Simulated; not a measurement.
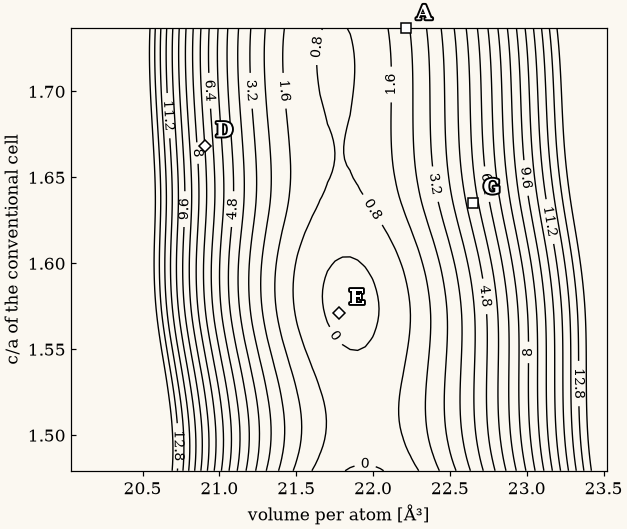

Hg (P6_3/mmc, No. 194; 2 atoms in the cell). The energy is mapped over volume and the cell's shape. Coordinates scanned: (1) volume per atom; (2) c/a of the conventional cell. Nothing is relaxed (symmetry fixes all fractional coordinates). Grid: 9 × 9 points. Points are written as (first, second). Energies are in meV/atom, from the relaxed crystal. These are results of DFT PBEsol+D3(BJ), scalar-relativistic, plane waves, PAW, not measurements. Settings: cutoff 420 eV, k-mesh 18×18×10 in the order of the run's cell vectors, gaussian smearing 0.15 eV, no spin polarisation.

The picture shows contour lines labelled in meV/atom (none above 13.6), lettered points. Between grid points the surface is interpolated.

Is G the lowest point of the computed grid?

Answer. No. G lies 5.4 meV/atom above the lowest grid point, which is at (21.78 Å³, 1.571).

What kind of point is each of D, E, G: minimum, saddle, maximum or slope?

Answer. D: on a slope; E: minimum; G: on a slope. (In these two coordinates alone; a stationary point may lie a little off the grid point.)

Rank the lettered points by energy, lowest first.

Answer. E (−0.18 meV/atom), A (2.2 meV/atom), G (5.2 meV/atom), D (7.2 meV/atom).

Timing: the run behind this (2 atoms in its input) took 3.9 min (wall time) on one thread of AMD EPYC 9R45 (Zen 5). Command: `dft run input.yaml --threads 1 --pin off --max-ram 2048MiB --backend cpu --events-out ev --progress --plain --runs-dir out`. The host was shared with other jobs. The program was a development build.
